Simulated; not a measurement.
LaAs2Ru2. A set of calculations on one system.

Space group I4/mmm; not relaxed (largest force 0.3 eV/Å). The cell comes from a database of computed structures, not from a measurement.

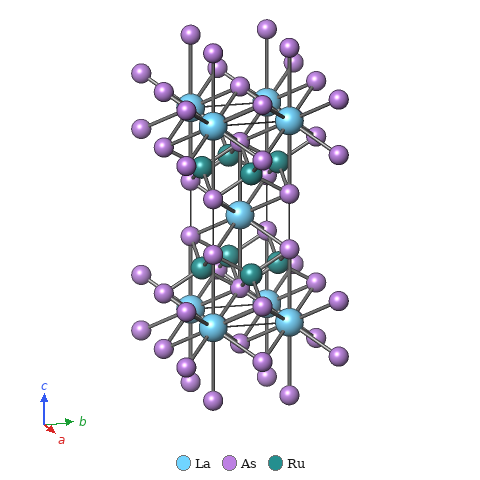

The conventional cell.

The calculation's input:

```
crystal:
  lattice:
    - [0.0, -4.1806765492, 0.0]
    - [4.1806765492, 0.0, 0.0]
    - [-2.0903382746, 2.0903382746, 5.463883134]
  atoms:
    - { symbol: La, position: [0.0, 0.0, 0.0] }
    - { symbol: As, position: [0.36230671, 0.36230671, 0.72461342] }
    - { symbol: As, position: [0.63769329, 0.63769329, 0.27538658] }
    - { symbol: Ru, position: [0.75, 0.25, 0.5] }
    - { symbol: Ru, position: [0.25, 0.75, 0.5] }
basis:
  ecutwfc: 420
  fft_grid_basis: typed
kpoints:
  mp_grid: { grid: [10, 10, 10] }
hamiltonian:
  xc: pbe
  pseudopotentials: { kind: paw }
scf:
  occupations: { method: gaussian, width: 0.05 }
output:
  forces: true
  stress: true
  eigenvalues: true
  bader: true
  write_density: true
  volumetric_format: npy
  elf: true
```

Launched as:

```sh
dft run input.yaml --threads 2 --pin off --max-ram 4096MiB --backend cpu --events-out ev --progress --plain --runs-dir out
```

The picture shows the conventional cell (a = 4.18 Å, b = 4.18 Å, c = 10.93 Å, α = 90.00°, β = 90.00°, γ = 90.00°).

Computed with DFT PBE, scalar-relativistic, plane waves, PAW.

Core electrons are frozen (PAW), so the maps are meaningful between the atoms, not at the nuclei.

### 1. Bonding charge

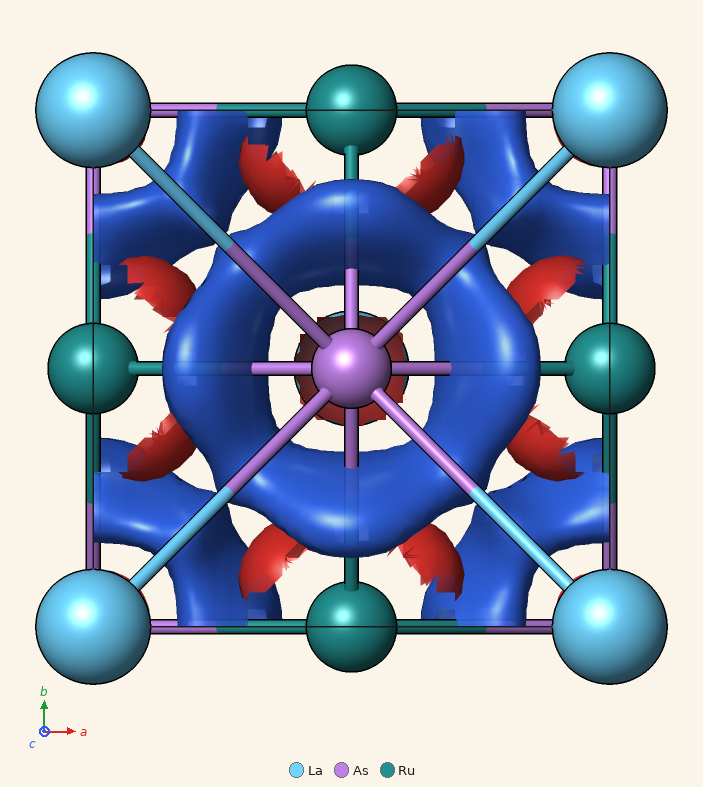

Deformation density (self-consistent density less superposed neutral spherical atoms): blue surfaces at +0.04 and red ones at −0.04 e/Å³, in the conventional cell seen along the c axis (the regions close to the nuclei are left out). Cores are masked to 1.0 Å (La), 0.8 Å (As) and 0.9 Å (Ru).

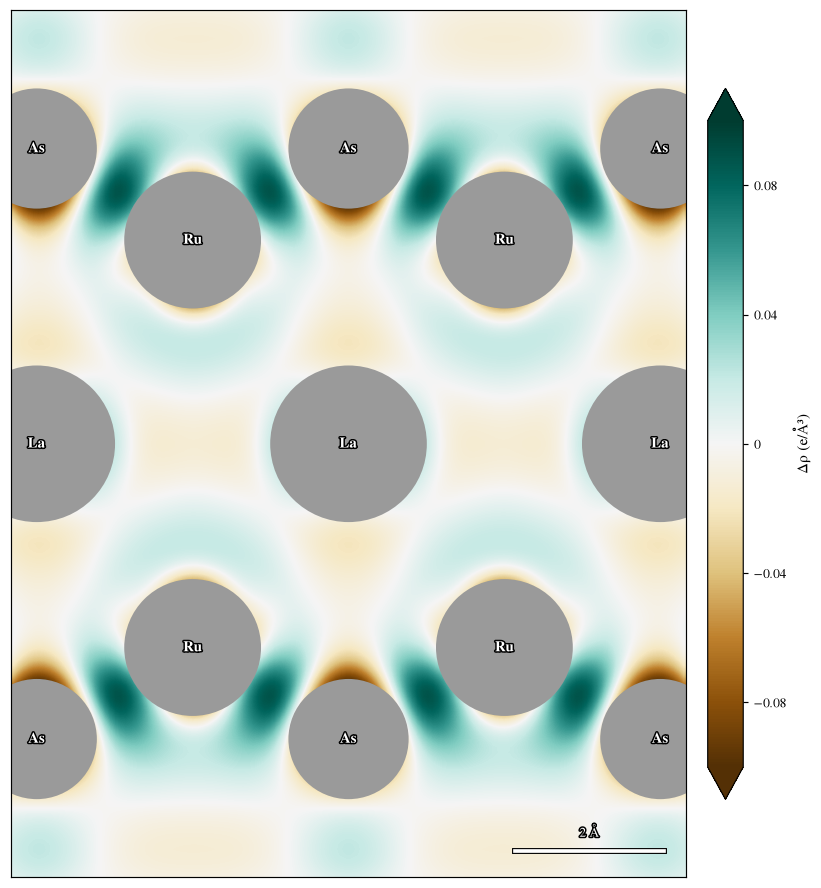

Second picture: a map on the (100) plane of the conventional cell, with grey discs over the atomic cores.

> Where does charge go when the atoms form this crystal?

As–Ru (2.42 Å): Δρ is +0.09 e/Å³ at the midpoint, where it peaks: a build-up of bond charge.
- Ru–Ru (2.96 Å): Δρ is +0.04 e/Å³ at the midpoint (this contact isn't in the plane drawn).
- As–La (3.32 Å): Δρ is −0.009 e/Å³ at the midpoint, so little or no bond charge builds up halfway (this contact isn't in the plane drawn).
- La–Ru (3.44 Å): Δρ is +0.008 e/Å³ at the midpoint.
- Over the whole cell, outside the masked cores, the largest gain, 0.09 e/Å³, lies 1.2 Å from a ruthenium nucleus and 1.3 Å from an arsenic one, and the largest loss lies at the edge of the masked cores of As and Ru.
- The rearranged charge, half the integral of |Δρ|, is about 0.21 e an atom.
- Bader charges: La +1.49, As −0.43 and Ru −0.31 e.

### 2. States by energy

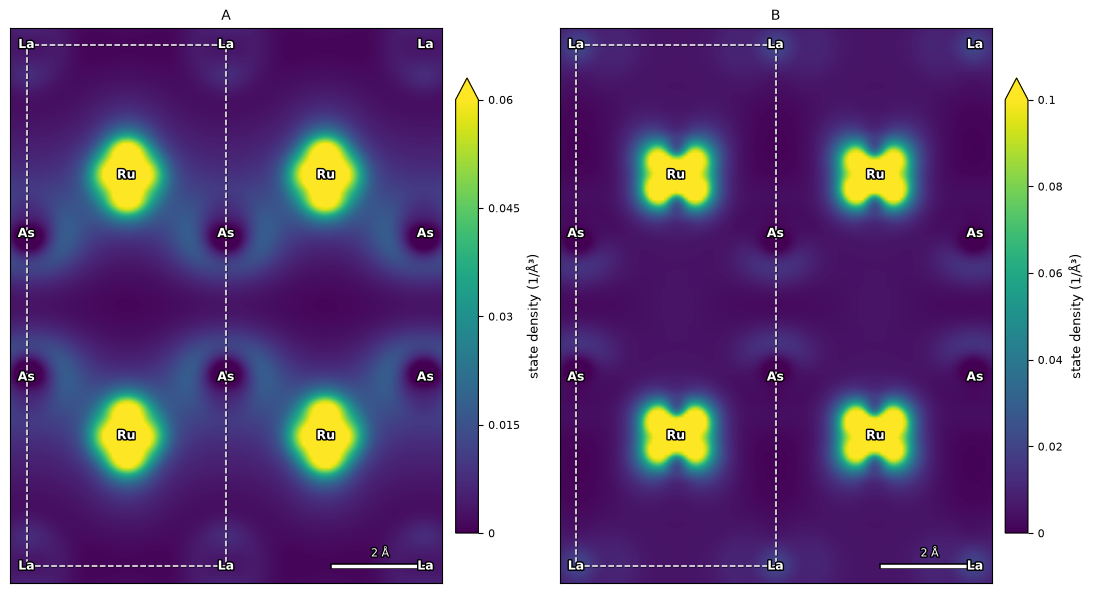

LaAs2Ru2: densities of the states in two energy windows, on the (010) plane of the conventional cell.

> The windows, about the Fermi level, are −4.3 to −2.1 eV and −1.2 to 0.0 eV. Which panel shows which?

Panel A: −4.3 to −2.1 eV, the middle third of the occupied valence band, mainly Ru 4d (60 %) and As 4p (30 %).
Panel B: −1.2 to 0.0 eV, the filled states just under the Fermi level, mainly Ru 4d (70 %), La 5d (15 %) and As 4p (10 %).
The characters are Löwdin shares on a minimal set of atomic orbitals.

### 3. Taking out a sublattice

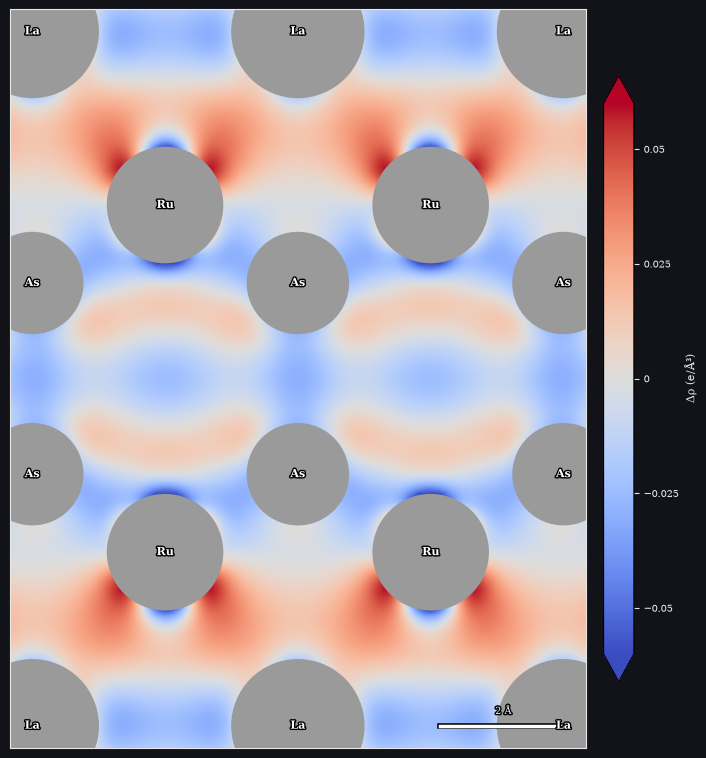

Density of the crystal less the densities of its La sublattice and of the rest (As and Ru), each computed alone with the atoms in place (the rest with spin, the La sublattice without): a map on the (100) plane of the conventional cell, with grey discs over the atomic cores. Cores are masked to 1.0 Å (La), 0.8 Å (As) and 0.9 Å (Ru).

> How does charge move when the La sublattice is put in?

Over the whole cell, outside the masked cores, the largest gain lies at the edge of the masked core of Ru, and the largest loss lies at the edge of the masked core of Ru. About 0.8 e is rearranged for each La atom. By Bader's partition La carries +1.49 e, so it gives electrons to the rest.

> How much energy binds the La sublattice to the rest, with both frozen?

E(crystal) − E(La sublattice) − E(rest) is −5.7 eV for each La atom (negative: bound). The references are the frozen sublattices, not the elements, so this isn't a formation energy. A moment in a sublattice run without spin would make it less negative.

### 4. Putting it together

Charge passes from La (Pauling electronegativity 1.10, the largest loss an atom) to As (2.18, the largest gain), the direction that the scale predicts; the Bader charges fall short of whole formal charges, as they usually do.

Time and hardware: 4 timed runs behind this needed 8.3 to 87 s of wall time each, on 2 threads of Arm Neoverse N1. The hosts were shared, and the program was a development build.
